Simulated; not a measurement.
# C: reference runs

Aim: a first look at C with PBE, on the cell as given and on a disturbed one.

Program: an electronic-structure code. These are calculated values, not measurements. Logs are shortened: lines on timing, memory, paths and dates and some standing lists are left out, and cuts for length are marked.

### Step 1. Starting point

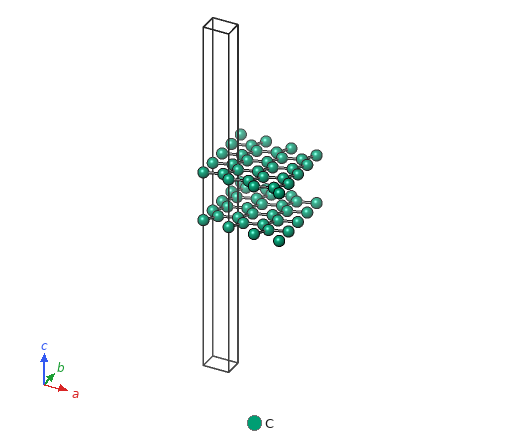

The structure, seen slightly off an axis (carbon teal).

### Step 2. Single point, PBE

Input file input.yaml:

```yaml
crystal:
  lattice:
    - [2.456227506, 0.0, 0.0]
    - [-1.228113753, 2.1271554177, 0.0]
    - [0.0, 0.0, 24.1339601687]
  atoms:
    - { symbol: C, position: [0.6666666667, 0.3333333333, 0.57047544] }
    - { symbol: C, position: [0.3333333333, 0.6666666667, 0.42952456] }
    - { symbol: C, position: [0.0, 0.0, 0.42953123] }
    - { symbol: C, position: [0.0, 0.0, 0.57046877] }
kpoints:
  mp_grid: { grid: [12, 12, 2] }
scf:
  occupations: { method: fermi_dirac, width: 0.05 }
hamiltonian:
  xc: pbe
  pseudopotentials: { kind: all_electron, lapw: { basis_error: 0.001 } }
output:
  forces: true
  stress: true
  eigenvalues: true
  populations: true
```

Potentials or basis: all-electron LAPW, scalar-relativistic.

Command:

```sh
dft run input.yaml --threads 2 --pin off --max-ram 6144MiB --backend cpu --events-out ev --progress --plain --runs-dir out
```

Standard output:

```text
Warning: RAYON_NUM_THREADS=2 ignored (pool sized by the plan → 2); use --threads N
C: projections on atomic orbitals take those of the free atom 1s2 2s2 2p2, of charge +0.00 (hamiltonian.pseudopotentials.projection_atoms)
LAPW: plane waves up to 11.773 Å⁻¹, error target 1.0e-3 eV per atom; small_component_spin mean_spin; C in spheres of 0.709 Å, 6 of its electrons in bands, Dirac shells [] (how accurate: hamiltonian.pseudopotentials.lapw.basis_error, Limitations)
Engine: dft, x86_64-unknown-linux-gnu
Pseudopotentials: kind: all_electron
Pseudopotential: C, LAPW, valence charge 6, lapw/all_electron/scalar/gaussian/C, Koelling and Harmon's equation, gaussian nucleus
Functional definition: PBE
  parameter kappa = 0.804
  parameter beta = 0.06672455060314922
  exchange = pbe_x(kappa = kappa, mu = beta*pi^2/3)
  correlation = pbe_c(beta = beta)
Crystal: 4 atoms, lattice volume = 126.095 Å³
Basis set: ecut = 528.0769942038836 eV, 3469 PW (Γ), exchange–correlation at level 2
Bands: 16, of which v1, the nominal top of the filled ones, is band 12 counted from 1 (11 counted from 0)
Symmetry: 12 space group operations
Space group: P-3m1 (ITA 164), of the structure as read, at distance tolerance 5.0e-5 Å
k-points: 38 of 288
Non-local potential: C, projectors of the file, none
Initial density: superposition of atomic densities (neutral atoms: chi_scale 0, normalization atom)
Initial wavefunctions: plane waves of lowest kinetic energy (no species holds an atomic orbital)
Functional: x = pbe(κ = 0.804, μ = 0.2195149727645171), c = pbe(β = 0.06672455060314922)
iter 1 solved again at ethr=2.16e-2 eV; its pass at ethr=1.00e-1 eV (dr2=5.18e0 eV) is discarded
SCF iter   1: F=—  HF=-4149.901942 eV  |F-HF|=—  |Δ(HF+E_count)|=         —  Δρ=6.76e-2  dr2=5.21e0  ethr=2.16e-2  ⟨swp⟩=2.7  Hψ=4176  notcnv=0
preconditioner: auto → LDOS  [metal: Δε(μ)=0.240 eV  Ē_g=16.526 eV  σ=0.050 eV  W_gap=0.49  n_scr=14 (ndim 8)  ℏωp=13.2 eV  f_vac=0.693  D(μ)=0.29/eV (n_scr^D=4)  β→1.0]
SCF iter   2: F=—  HF=-4147.645962 eV  |F-HF|=—  |Δ(HF+E_count)|=    2.26e0  Δρ=2.20e-2  dr2=5.20e-1  ethr=2.16e-2  ⟨swp⟩=3.5  Hψ=1979  notcnv=0  defer=10
iter 3 solved again at ethr=2.07e-4 eV; its pass at ethr=2.17e-3 eV (dr2=4.96e-2 eV) is discarded
SCF iter   3: F=—  HF=-4147.455722 eV  |F-HF|=—  |Δ(HF+E_count)|=   1.90e-1  Δρ=6.74e-3  dr2=4.99e-2  ethr=2.07e-4  ⟨swp⟩=2.4  Hψ=3317  notcnv=0  defer=6
SCF iter   4: F=—  HF=-4147.441301 eV  |F-HF|=—  |Δ(HF+E_count)|=         —  Δρ=1.11e-3  dr2=5.89e-4  ethr=2.07e-4  ⟨swp⟩=3.1  Hψ=1687  notcnv=0  defer=2
the basis was enlarged: its passes take 160.8 KiB over the memory plan, 2 of 2 planned eigensolver slots
SCF iter   5: F=—  HF=-4147.441953 eV  |F-HF|=—  |Δ(HF+E_count)|=   6.52e-4  Δρ=1.80e-4  dr2=6.32e-5  ethr=2.45e-6  ⟨swp⟩=3.1  Hψ=1776  notcnv=0
SCF iter   6: F=—  HF=-4147.441958 eV  |F-HF|=—  |Δ(HF+E_count)|=   4.29e-6  Δρ=4.43e-5  dr2=1.91e-6  ethr=2.63e-7  ⟨swp⟩=3.0  Hψ=1692  notcnv=0
iter 7 met the thresholds in force, and the SCF goes on: an eigenvalue changes by 13.72 meV, over its tolerance of 10.00 meV (output.eigenvalues, Limitations)
SCF iter   7: F=-4147.441959 eV  HF=-4147.441958 eV  |F-HF|=1.45e-7  |Δ(HF+E_count)|=   9.00e-7  Δρ=8.68e-6  dr2=2.98e-8  ethr=7.96e-9  ⟨swp⟩=3.0  Hψ=1607  notcnv=0
SCF iter   8: F=-4147.441959 eV  HF=-4147.441959 eV  |F-HF|=3.01e-9  |Δ(HF+E_count)|=   1.52e-7  Δρ=9.77e-7  dr2=6.46e-10  ethr=1.24e-10  ⟨swp⟩=3.1  Hψ=1816  notcnv=0
SCF 1 converged in 8 iterations: F = -4147.441959 eV  dr2 = 6.46e-10
SCF converged after 8 iterations
an eigenvalue changed by more than its tolerance at an iteration that met the thresholds in force, so the SCF went on 1 time: the last check found none over its tolerance
Free energy (F): -4147.441959 eV
Harris-Foulkes:  -4147.441959 eV  (|F-HF|=3.01e-9)
Internal energy: -4147.439992 eV  (E = F + TS)
E sigma→0 (E₀):  -4147.440975 eV
Entropy (-TS):   -0.001967 eV (-0.492 meV/atom)
Fermi energy:    -1.036376 eV
--- Per-component energies (eV) ---
  E_band       = -2298.846260
  E_kinetic    = 4135.361661
  E_xc         = -588.950384
  E_electrostatic = -7693.851268  (all electrons and nuclei)
  E_smearing   = -0.001967  (= −TS)
  E_closure    = 0.000000  (closes the sum)
  E_atoms      = -4110.531295  (free atoms, spherical and without spin; not in F)
  Σ components = -4147.441959   (vs F -4147.441959, Δ=0.00e0)
  Basis errors (estimates in eV, not in F): energy 6.8e-4 per atom: plane waves 6.4e-4 (4.2e-4 summed), levels above the bands 3.1e-50, relativity 1.4e-8, radial functions 4.1e-5, core shells 0.0e0; eigenvalues (radial functions only) 2.0e-6; not estimated: angular momenta, meshes, grids; target (lapw.basis_error) 1.0e-3; muffin-tin radii C 0.709 Å
--- Forces (eV/Å), atoms counted from 1 ---
  atom   1  C      0.00000000    -0.00000000     0.05408416
  atom   2  C      0.00000000     0.00000000    -0.05408416
  atom   3  C     -0.00000000    -0.00000000    -0.03590535
  atom   4  C      0.00000000     0.00000000     0.03590535
  max |Σ_I F_I| component: 1.48e-16 eV/Å
--- Stress (GPa, compression-positive) ---
        1.405011      -0.000000      -0.000000
       -0.000000       1.405011       0.000000
       -0.000000       0.000000       0.386753
  P = ⅓ Tr σ = 1.0656 GPa (10.656 kbar)
--- Band table (eV; the first three rows and the last of 38) ---
  k-point 0: bands = ["-266.9395", "-266.9395", "-266.9079", "-266.9079", "-20.7071", "-20.5728", "-9.1652", "-8.2608", "-4.0737", "-4.0737", "-4.0659", "-4.0659", "2.3523", "2.7212", "3.3655", "4.0320"]
  k-point 1: bands = ["-266.9395", "-266.9395", "-266.9079", "-266.9079", "-20.7071", "-20.5728", "-9.1652", "-8.2608", "-4.0737", "-4.0737", "-4.0659", "-4.0659", "2.3545", "2.7096", "3.4392", "3.8271"]
  k-point 2: bands = ["-266.9391", "-266.9391", "-266.9083", "-266.9083", "-20.5413", "-20.4084", "-8.9649", "-8.0663", "-4.7304", "-4.7159", "-4.4180", "-4.4060", "2.5747", "2.9466", "3.5950", "4.2603"]
  k-point 37: bands = ["-266.9320", "-266.9320", "-266.9154", "-266.9154", "-13.7038", "-13.6599", "-13.6599", "-13.6200", "-11.6723", "-11.6723", "-1.3372", "-1.0364", "-1.0364", "-0.7186", "9.5578", "9.5578"]
--- Löwdin populations: 4 sites ---
  site symbol       q [e]
     0      C      5.9602
     1      C      5.9602
     2      C      5.9576
     3      C      5.9576
  spilling = 0.006847 (of n_electrons = 24.000000)
```

Wall time 21 s (2 threads of AMD EPYC 7R43 (Zen 3), shared host); peak memory 1.1 GiB.

Results:

* Free energy: -4147.4420 eV
* Largest force: 0.054 eV/Å
* Band gap on the k mesh: none (metal or under the smearing width)

Forces on the atoms (eV/Å):
```
C    0.000  0.000  0.054
C    0.000  0.000 -0.054
C    0.000  0.000 -0.036
C    0.000  0.000  0.036
```

### Step 3. Single point, PBE (atoms moved at random, drawn with an rms of 0.05 Å)

Input file input.yaml:

```yaml
crystal:
  lattice:
    - [2.456227506, 0.0, 0.0]
    - [-1.228113753, 2.1271554177, 0.0]
    - [0.0, 0.0, 24.1339601687]
  atoms:
    - { symbol: C, position: [0.656434, 0.32544, 0.571241] }
    - { symbol: C, position: [0.294807, 0.649361, 0.428878] }
    - { symbol: C, position: [0.00123, -0.007863, 0.429697] }
    - { symbol: C, position: [-0.004773, 0.016183, 0.571091] }
kpoints:
  mp_grid: { grid: [12, 12, 2] }
scf:
  occupations: { method: fermi_dirac, width: 0.05 }
hamiltonian:
  xc: pbe
  pseudopotentials: { kind: all_electron, lapw: { basis_error: 0.001 } }
output:
  forces: true
  stress: true
  eigenvalues: true
  populations: true
```

Potentials or basis: all-electron LAPW, scalar-relativistic.

Command:

```sh
dft run input.yaml --threads 2 --pin off --max-ram 6144MiB --backend cpu --events-out ev --progress --plain --runs-dir out
```

Standard output:

```text
Warning: RAYON_NUM_THREADS=2 ignored (pool sized by the plan → 2); use --threads N
C: projections on atomic orbitals take those of the free atom 1s2 2s2 2p2, of charge +0.00 (hamiltonian.pseudopotentials.projection_atoms)
LAPW: plane waves up to 12.308 Å⁻¹, error target 1.0e-3 eV per atom; small_component_spin mean_spin; C in spheres of 0.678 Å, 6 of its electrons in bands, Dirac shells [] (how accurate: hamiltonian.pseudopotentials.lapw.basis_error, Limitations)
[... 7 set-up lines as earlier in the session ...]
[... 42 lines left out ...]
--- Forces (eV/Å), atoms counted from 1 ---
  atom   1  C     -0.97079390     2.59703207    -0.00847960
  atom   2  C      4.48872214     0.63927187     0.26447485
  atom   3  C     -4.49012200    -0.63775343    -0.35629475
  atom   4  C      0.97217666    -2.59856628     0.10033912
  max |Σ_I F_I| component: 3.96e-5 eV/Å
--- Stress (GPa, compression-positive) ---
        2.822354      -1.562182      -0.111206
       -1.562182       1.892868      -0.010714
       -0.111206      -0.010714       0.389268
  P = ⅓ Tr σ = 1.7015 GPa (17.015 kbar)
--- Band table (eV; the first three rows and the last of 148) ---
  k-point 0: bands = ["-266.9312", "-266.9137", "-266.8993", "-266.8798", "-20.7030", "-20.5756", "-9.1579", "-8.2853", "-5.3561", "-4.8677", "-3.2293", "-2.6488", "2.3485", "2.7172", "3.3584", "4.0273"]
  k-point 1: bands = ["-266.9312", "-266.9137", "-266.8993", "-266.8798", "-20.7030", "-20.5756", "-9.1579", "-8.2853", "-5.3561", "-4.8677", "-3.2293", "-2.6489", "2.3508", "2.7054", "3.4331", "3.8187"]
  k-point 2: bands = ["-266.9309", "-266.9133", "-266.8995", "-266.8802", "-20.5374", "-20.4113", "-8.9588", "-8.0923", "-5.8207", "-5.1594", "-3.9759", "-3.1851", "2.5698", "2.9421", "3.5877", "4.2552"]
  k-point 147: bands = ["-266.9228", "-266.9076", "-266.9044", "-266.8891", "-15.2173", "-15.1197", "-14.8717", "-14.6684", "-7.1960", "-6.9869", "-3.2565", "-2.8661", "-0.1044", "0.2949", "6.4044", "6.5750"]
--- Löwdin populations: 4 sites ---
  site symbol       q [e]
     0      C      5.9598
     1      C      5.9592
     2      C      5.9572
     3      C      5.9573
  spilling = 0.006938 (of n_electrons = 24.000000)
```

It took 2.4 min on 2 threads of AMD EPYC 7R43 (Zen 3), shared host; peak memory 5.7 GiB.

What came out:

```
Free energy            : -4147.1655 eV
Largest force          : 4.549 eV/Å
Band gap on the k mesh : 0.61 eV, direct
```

Forces on the atoms (eV/Å):
```
C   -0.971  2.597 -0.008
C    4.489  0.639  0.264
C   -4.490 -0.638 -0.356
C    0.972 -2.599  0.100
```

A k mesh can miss the band edges.
